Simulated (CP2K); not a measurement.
## Run report: CaO, geometry relaxation (part 2 of 4)

The same run, continued: CaO (2 atoms in the cell); DFT, PBE, Gaussian and plane waves, basis SZV-MOLOPT-SR-GTH, GTH potentials (CP2K 2026.2); 5×5×5 k-mesh. The structure derives from an entry of the Crystallography Open Database. The geometry comes from this level: r2SCAN.

Geometry of the input (Å; fractional positions):
```
3.3906  0.0000  0.0000
1.6953  2.9364  0.0000
1.6953  0.9788  2.7684
Ca -0.0000  0.0000  0.0000
O  0.5000  0.5000  0.5000
```

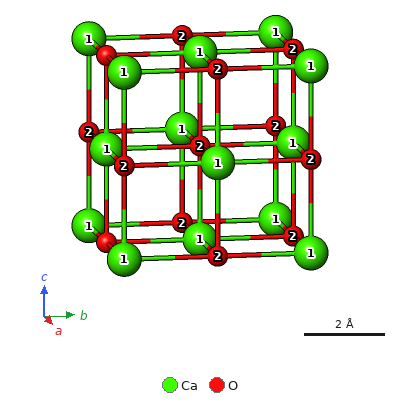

The structure as given in the input (ball-and-stick view of the cell 4 times as large as that of the calculation, set on its symmetry axes, seen slightly off an axis; atoms are numbered from 1 in the order of the input).

## Log, continued
```
 STRESS| Eigenvectors and eigenvalues of the analytical stress tensor [bar]
 STRESS|                        1                   2                   3
 STRESS| Eigenvalues   3.02919651932E+05   3.02919654399E+05   3.03197545947E+05
 STRESS|      x          -0.212919690794     -0.536664062297      0.816490593645
 STRESS|      y           0.782511443359      0.406753329105      0.471410193222
 STRESS|      z          -0.585099176451      0.739285745501      0.333339976925

 SPGR STRESS| Symmetrized stress tensor [GPa]
 SPGR STRESS|                        x                   y                   z
 SPGR STRESS|      x        3.03012284780E+01   5.98455647692E-16   2.45196592055E-16
 SPGR STRESS|      y        6.23119297273E-16   3.03012283989E+01  -3.64839977182E-08
 SPGR STRESS|      z        1.90833742046E-16  -3.64839976850E-08   3.03012283509E+01
 SPGR STRESS| 1/3 Trace                                             3.03012284093E+01
 SPGR STRESS| Determinant                                           2.78215105080E+04

 SPGR STRESS| Eigenvectors and eigenvalues of the symmetrized stress tensor [GPa]
 SPGR STRESS|                        1                   2                   3
 SPGR STRESS| Eigenvalues   3.03012283313E+01   3.03012284186E+01   3.03012284780E+01
 SPGR STRESS|      x          -0.000000003379     -0.000000006779      1.000000000000
 SPGR STRESS|      y           0.474659162300      0.880169687984      0.000000007570
 SPGR STRESS|      z           0.880169687984     -0.474659162300     -0.000000000244

 OPT| **************************************************************************
 OPT| Step number                                                              0
 OPT| Optimization method                                                   BFGS
 OPT| Total energy [hartree]                                      -52.6363055793
 OPT| Internal pressure [bar]                                  303012.2840927946
 OPT| Used time [s]                                                        4.672
 OPT| **************************************************************************
 OPT| Estimated peak process memory [MiB]                                    203

 --------------------------
 OPTIMIZATION STEP:      1
 --------------------------

 CELL| Volume [angstrom^3]:                                            28.059265
 CELL| Vector a [angstrom]:       3.406     0.000     0.000   |a| =     3.406466
 CELL| Vector b [angstrom]:       1.695     2.955     0.000   |b| =     3.406478
 CELL| Vector c [angstrom]:       1.695     0.979     2.788   |c| =     3.406484
 CELL| Angle (b,c), alpha [degree]:                                    60.204702
 CELL| Angle (a,c), beta  [degree]:                                    60.153700
 CELL| Angle (a,b), gamma [degree]:                                    60.153641
 CELL| Numerically orthorhombic:                                              NO
 CELL| Periodicity                                                           XYZ

 Extrapolation method: initial_guess

 Number of electrons:                                                         16
 Number of occupied orbitals:                                                  8
 Number of molecular orbitals:                                                 9

 Number of orbital functions:                                                  9
 Number of independent orbital functions:                                      9

 SCF WAVEFUNCTION OPTIMIZATION

  ------------------------------------------------------------------------------
     1 Broy./Diag. 0.30E+00    0.3     1.87693451       -53.1594555027 -5.32E+01
     2 Broy./Diag. 0.30E+00    0.4     0.39143492       -50.5012822732  2.66E+00
     3 Broy./Diag. 0.30E+00    0.4     1.07865798       -52.0709206436 -1.57E+00
     4 Broy./Diag. 0.30E+00    0.4     0.17198222       -52.6379861924 -5.67E-01
     5 Broy./Diag. 0.30E+00    0.4     0.05805301       -52.6109752690  2.70E-02
     6 Broy./Diag. 0.30E+00    0.4     0.00064575       -52.6396627203 -2.87E-02
     7 Broy./Diag. 0.30E+00    0.4     0.00092446       -52.6392152295  4.47E-04
     8 Broy./Diag. 0.30E+00    0.4     0.00000359       -52.6395840576 -3.69E-04
     9 Broy./Diag. 0.30E+00    0.4     0.00000256       -52.6395616212  2.24E-05
    10 Broy./Diag. 0.30E+00    0.4     0.00000024       -52.6395618633 -2.42E-07

  *** SCF run converged in    10 steps ***

  Electronic density on regular grids:        -15.9999999937        0.0000000063
  Core density on regular grids:               15.9999999994       -0.0000000006
  Total charge density on r-space grids:        0.0000000057
  Total charge density g-space grids:           0.0000000057

  Overlap energy of the core charge distribution:               0.00000000000000
  Self energy of the core charge distribution:               -113.85820496973687
  Core Hamiltonian energy:                                     30.73504523681017
  Hartree energy:                                              39.52251213656275
  Exchange-correlation energy:                                 -9.03891426693220
  Electronic entropic energy:                                  -0.00000000000005
  Fermi energy:                                                 0.45596107665127

  Total energy:                                               -52.63956186329622
  Total energy (extrapolated to T->0):                        -52.63956186329619

 ENERGY| Total FORCE_EVAL ( QS ) energy [hartree]            -52.639562080799600

 FORCES| Atomic forces [hartree/bohr]
 FORCES|   Atom     x               y               z               |f|
 FORCES|      1 -3.15805449E-15  3.45357847E-15 -1.26994943E-14   1.35343145E-14
 FORCES|      2 -1.30386592E-14  3.15946167E-15 -2.36776391E-15   1.36233306E-14
 FORCES| Sum    -1.61967137E-14  6.61304014E-15 -1.50672582E-14
 FORCES| Total atomic force                                       2.30887008E-14

 STRESS| Analytical stress tensor [bar]
 STRESS|                        x                   y                   z
 STRESS|      x        2.73278945737E+05   2.46483932057E+03   1.74693442692E+03
 STRESS|      y        2.46483932057E+03   2.71107791214E+05   2.45774653879E+03
 STRESS|      z        1.74693442692E+03   2.45774653879E+03   2.69377181940E+05
 STRESS| 1/3 Trace                                             2.71254639630E+05
 STRESS| Determinant                                           1.99535369668E+16

 STRESS| Eigenvectors and eigenvalues of the analytical stress tensor [bar]
 STRESS|                        1                   2                   3
 STRESS| Eigenvalues   2.67636863344E+05   2.70034730091E+05   2.76092325456E+05
 STRESS|      x          -0.000334343585     -0.681497039028      0.731820793644
 STRESS|      y          -0.577729608546      0.597464435068      0.556115768737
 STRESS|      z           0.816228146797      0.422608606899      0.393920775984

 SPGR STRESS| Symmetrized stress tensor [GPa]
 SPGR STRESS|                        x                   y                   z
 SPGR STRESS|      x        2.70574372805E+01  -7.25551503325E-02  -5.14233822576E-02
 SPGR STRESS|      y       -7.25551503325E-02   2.71411194011E+01  -5.93786398554E-02
 SPGR STRESS|      z       -5.14233822576E-02  -5.93786398554E-02   2.71829604532E+01
 SPGR STRESS| 1/3 Trace                                             2.71271723782E+01
 SPGR STRESS| Determinant                                           1.99620164679E+04

 SPGR STRESS| Eigenvectors and eigenvalues of the symmetrized stress tensor [GPa]
 SPGR STRESS|                        1                   2                   3
 SPGR STRESS| Eigenvalues   2.69869247275E+01   2.71695961926E+01   2.72249962146E+01
 SPGR STRESS|      x           0.783576786149     -0.621294780504     -0.000464678089
 SPGR STRESS|      y           0.506996493768      0.639855766512     -0.577528487061
 SPGR STRESS|      z           0.359112761559      0.452302325639      0.816370400435

 OPT| **************************************************************************
 OPT| Step number                                                              1
 OPT| Optimization method                                                   BFGS
 OPT| Total energy [hartree]                                      -52.6395620808
 OPT| Internal pressure [bar]                                  271271.7237823335
 OPT| Effective energy change [hartree]                            -0.0032565015
 OPT| Predicted energy change [hartree]                            -0.0017133503
 OPT| Scaling factor                                                0.0000000000
 OPT| Step size                                                     0.0366180667
 OPT| Trust radius                                                  0.4724315332
 OPT| Decrease in energy                                                     YES
 OPT| Used time [s]                                                        4.457
 OPT|
 OPT| Maximum step size                                             0.0366180667
 OPT| Convergence limit for maximum step size                       0.0030000000
 OPT| Maximum step size is converged                                          NO
 OPT|
 OPT| RMS step size                                                 0.0168984726
 OPT| Convergence limit for RMS step size                           0.0015000000
 OPT| RMS step size is converged                                              NO
 OPT|
 OPT| Maximum gradient                                              0.0332083590
 OPT| Convergence limit for maximum gradient                        0.0003000000
 OPT| Maximum gradient is converged                                           NO
 OPT|
 OPT| RMS gradient                                                  0.0153249995
 OPT| Convergence limit for RMS gradient                            0.0003000000
 OPT| RMS gradient is converged                                               NO
 OPT|
 OPT| Pressure deviation [bar]                                 271271.7237823335
 OPT| Pressure tolerance [bar]                                    300.0000000000
 OPT| Pressure is converged                                                   NO
 OPT| **************************************************************************
 OPT| Estimated peak process memory after this step [MiB]                    207

 --------------------------
 OPTIMIZATION STEP:      2
 --------------------------

 CELL| Volume [angstrom^3]:                                            33.199936
 CELL| Vector a [angstrom]:       3.561     0.000     0.000   |a| =     3.560565
 CELL| Vector b [angstrom]:       1.695     3.133     0.000   |b| =     3.561746
 CELL| Vector c [angstrom]:       1.695     0.978     2.977   |c| =     3.562309
 CELL| Angle (b,c), alpha [degree]:                                    62.096593
 CELL| Angle (a,c), beta  [degree]:                                    61.588210
 CELL| Angle (a,b), gamma [degree]:                                    61.583317
 CELL| Numerically orthorhombic:                                              NO
 CELL| Periodicity                                                           XYZ

 Extrapolation method: initial_guess

 Number of electrons:                                                         16
 Number of occupied orbitals:                                                  8
 Number of molecular orbitals:                                                 9

 Number of orbital functions:                                                  9
 Number of independent orbital functions:                                      9

 SCF WAVEFUNCTION OPTIMIZATION

  ------------------------------------------------------------------------------
     1 Broy./Diag. 0.30E+00    0.3     1.88618973       -52.9941520261 -5.30E+01
     2 Broy./Diag. 0.30E+00    0.3     0.39378184       -50.5409675187  2.45E+00
     3 Broy./Diag. 0.30E+00    0.3     0.97511062       -52.0692106112 -1.53E+00
     4 Broy./Diag. 0.30E+00    0.3     0.20391714       -52.6983949976 -6.29E-01
     5 Broy./Diag. 0.30E+00    0.3     0.05365639       -52.6082061690  9.02E-02
     6 Broy./Diag. 0.30E+00    0.3     0.01171858       -52.6498776105 -4.17E-02
     7 Broy./Diag. 0.30E+00    0.3     0.00143726       -52.6570733275 -7.20E-03
     8 Broy./Diag. 0.30E+00    0.4     0.00012351       -52.6571314242 -5.81E-05
     9 Broy./Diag. 0.30E+00    0.3     0.00000122       -52.6570057913  1.26E-04
    10 Broy./Diag. 0.30E+00    0.3     0.00000281       -52.6569716406  3.42E-05
    11 Broy./Diag. 0.30E+00    0.3     0.00000011       -52.6569727616 -1.12E-06

  *** SCF run converged in    11 steps ***

  Electronic density on regular grids:        -15.9999999935        0.0000000065
  Core density on regular grids:               15.9999999994       -0.0000000006
  Total charge density on r-space grids:        0.0000000059
  Total charge density g-space grids:           0.0000000059

  Overlap energy of the core charge distribution:               0.00000000000000
  Self energy of the core charge distribution:               -113.85820496973687
  Core Hamiltonian energy:                                     30.30156037841958
  Hartree energy:                                              39.83386638180352
  Exchange-correlation energy:                                 -8.93418508552178
  Electronic entropic energy:                                  -0.00000946643591
  Fermi energy:                                                 0.36515129539637

  Total energy:                                               -52.65697276156889
  Total energy (extrapolated to T->0):                        -52.65696802835093

 ENERGY| Total FORCE_EVAL ( QS ) energy [hartree]            -52.656973534890255

 FORCES| Atomic forces [hartree/bohr]
 FORCES|   Atom     x               y               z               |f|
 FORCES|      1  2.11168794E-14  9.22394976E-15  1.61044867E-14   2.81133125E-14
 FORCES|      2 -9.49069356E-15  6.86524626E-15  8.80814133E-15   1.46556550E-14
 FORCES| Sum     1.16261859E-14  1.60891960E-14  2.49126280E-14
 FORCES| Total atomic force                                       3.18538767E-14

 STRESS| Analytical stress tensor [bar]
 STRESS|                        x                   y                   z
 STRESS|      x        8.15966323779E+04   1.74109294662E+04   1.25955942985E+04
 STRESS|      y        1.74109294662E+04   6.26665925243E+04   1.53397007359E+04
 STRESS|      z        1.25955942985E+04   1.53397007359E+04   5.22392228227E+04
 STRESS| 1/3 Trace                                             6.55008159083E+04
 STRESS| Determinant                                           2.28869147289E+14

 STRESS| Eigenvectors and eigenvalues of the analytical stress tensor [bar]
 STRESS|                        1                   2                   3
 STRESS| Eigenvalues   4.12510072478E+04   5.57729182486E+04   9.94785222286E+04
 STRESS|      x          -0.003867695914     -0.639628147434      0.768674751724
 STRESS|      y          -0.580230435305      0.627486715440      0.519223520165
 STRESS|      z           0.814443173508      0.444000287113      0.373558646224

 SPGR STRESS| Symmetrized stress tensor [GPa]
 SPGR STRESS|                        x                   y                   z
 SPGR STRESS|      x        6.48607082335E+00  -1.79237301055E-01  -1.29777131137E-01
 SPGR STRESS|      y       -1.79237301055E-01   6.68971098190E+00  -1.50167269103E-01
 SPGR STRESS|      z       -1.29777131137E-01  -1.50167269103E-01   6.79149992600E+00
 SPGR STRESS| 1/3 Trace                                             6.65576057708E+00
 SPGR STRESS| Determinant                                           2.94198668072E+02

 SPGR STRESS| Eigenvectors and eigenvalues of the symmetrized stress tensor [GPa]
 SPGR STRESS|                        1                   2                   3
 SPGR STRESS| Eigenvalues   6.30762964435E+00   6.76048507795E+00   6.89916700895E+00
 SPGR STRESS|      x           0.778440271633     -0.627705954976     -0.003997197427
 SPGR STRESS|      y           0.509357134742      0.635367680226     -0.580399190395
 SPGR STRESS|      z           0.366859718131      0.449770102399      0.814322296269
```

Timing: the PBE relaxation behind this (2 atoms in its input) took 33 s of wall time on 2 threads of Arm Neoverse V1. Launch command: `cp2k.psmp -i run.inp`. The host was shared with other jobs.
